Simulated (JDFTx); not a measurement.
# Energy of SnSeS along an even scaling of the cell

System: SnSeS (P3m1, 3 atoms in the cell).
Method: Kohn-Sham DFT of a periodic cell, PBE, PseudoDojo-SR-PBE-0.5-standard, no spin polarisation (JDFTx 1.7.0 (patched build)).

The 7 runs differ only in the geometry, by an even scaling of the cell at fixed fractional positions. The structure derives from a Materials Project entry.

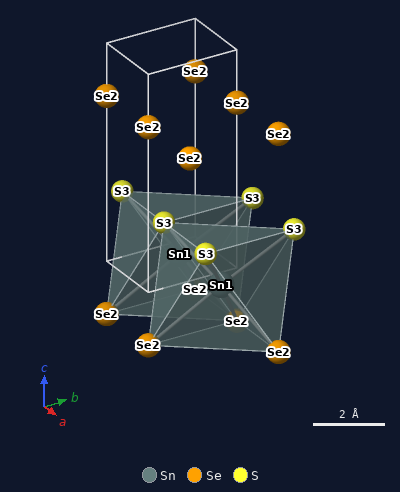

Figure 1. The structure of run 4 (polyhedral view of the cell of the calculation, repeated 2 × 1 × 1, seen slightly off an axis; polyhedra are completed across the faces of the cell; atoms are numbered from 1 in the order of the input). An atom can appear more than once, as a periodic image.

## Input of run 4
```
lattice \
    7.1057532950    -3.5528766475     0.0000000000 \
    0.0000000000     6.1537628664     0.0000000000 \
    0.0000000000     0.0000000000    12.0262643192
coords-type Lattice
ion Sn     0.3333333333     0.6666666667     0.0076460600 1
ion Se     0.0000000000     0.0000000000     0.7577104000 1
ion S      0.6666666667     0.3333333333     0.2346445400 1

ion-species pseudo/Sn.upf
ion-species pseudo/Se.upf
ion-species pseudo/S.upf
elec-cutoff 43 344
elec-ex-corr gga-PBE
kpoint-folding 8 8 4
elec-smearing Fermi 0.0018374661
elec-n-bands 25
electronic-SCF nIterations 100 energyDiffThreshold 1e-09
electronic-minimize nIterations 30 energyDiffThreshold 1e-7
forces-output-coords Cartesian

dump-name run.$VAR
dump End Ecomponents EigStats BandEigs Kpoints Forces Stress
```

Command:
```bash
jdftx -c 1 -i SnSeS.in -o SnSeS.out
```

Run 6 differs from it as follows:
```diff
-    7.1057532950    -3.5528766475     0.0000000000 \
-    0.0000000000     6.1537628664     0.0000000000 \
-    0.0000000000     0.0000000000    12.0262643192
+    7.1992607720    -3.5996303861     0.0000000000 \
+    0.0000000000     6.2347427170     0.0000000000 \
+    0.0000000000     0.0000000000    12.1845227877
```

## Results, with one run withheld

```csv
run,volume per atom (Å³),"free energy per atom, from the lowest run given (meV)",pressure (GPa),gap on the mesh (eV)
1,24.417,49.27,7.24,1.10
2,24.936,28.90,5.36,1.06
3,25.456,14.29,3.67,1.02
4,25.975,4.84,2.17,0.99
5,26.495,0.00,0.83,0.95
6,27.015,?,?,?
7,27.534,2.24,−1.44,0.88
```

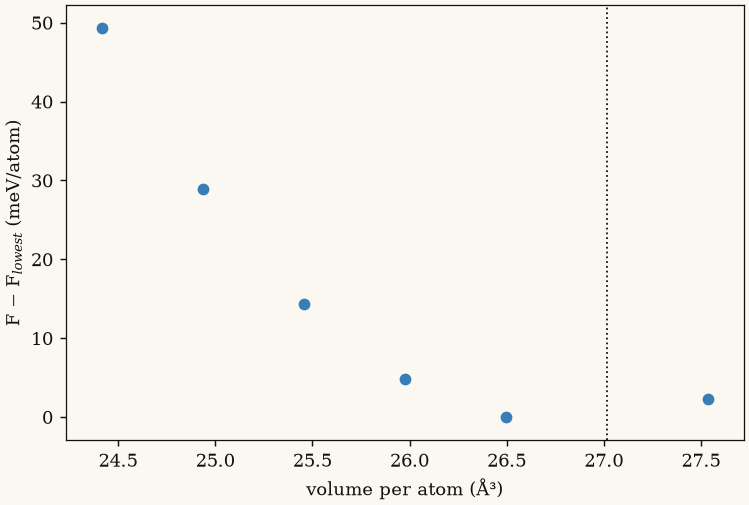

Figure 2. Free energy per atom of the runs given; the dotted line marks run 6.

Estimate the energy of run 6 from the others.

A cubic polynomial in V^(−2/3) (the Birch–Murnaghan form), fitted to the 6 runs given, misses them by at most 0.01 meV per atom. With x = V^(−2/3) − 0.11462 Å⁻², it reads F = 7.9991 + 5790.8 x + 9.5094e+05 x² + 3.2603e+06 x³ (meV per atom). At run 6 it gives −0.72 meV per atom, and the run itself gives −0.72. The slope of the fit gives a pressure −dF/dV of −0.37 GPa there, and the run prints −0.37 GPa. The fit has its minimum at 26.849 Å³ per atom, where V d²F/dV² gives 60.7 GPa. Cell shape and fractional positions are held, so this is the stiffness under even scaling; the relaxed bulk modulus wasn't computed and can be far lower in a crystal of layers, chains or molecules like this one. The gap on the mesh goes, without turning, from 1.10 eV in run 1 to 0.88 eV in run 7; run 6 has 0.92 eV. These are gaps of this functional on this mesh, which can miss the band edges; they aren't the measured gap.

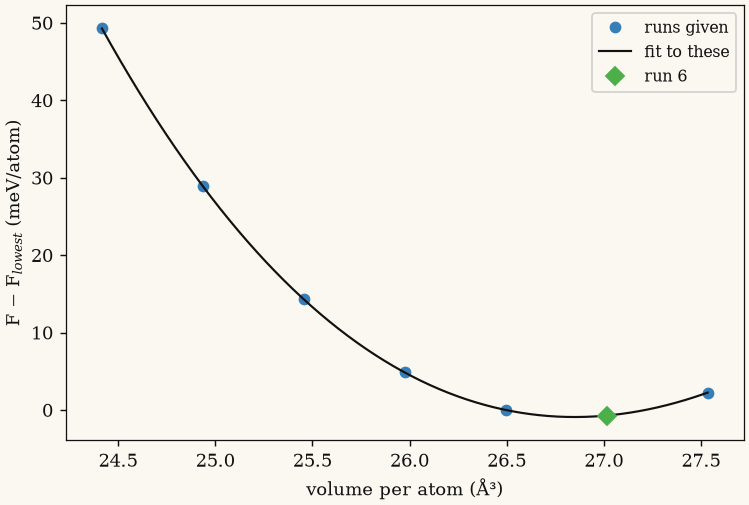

Figure 3. The fit and the withheld run.

## Some lines of the output (run 6)
```
[...]
unit cell volume = 546.909
     Etot =     -189.3863282791414520
        F =     -189.3863286315871051
	HOMO-LUMO gap: +0.033660
	Optical gap  : +0.044527 at state 0 ( [ +0.000000 +0.000000 +0.000000 ] spin 0 )
```

Cost: 7 timed runs behind this (PBE equation of state; inputs of 3 atoms) needed 4.2 to 5.3 min of wall time each (median 4.4 min), on one thread of Intel Xeon Platinum 8488C (Sapphire Rapids). The hosts were shared with other jobs.
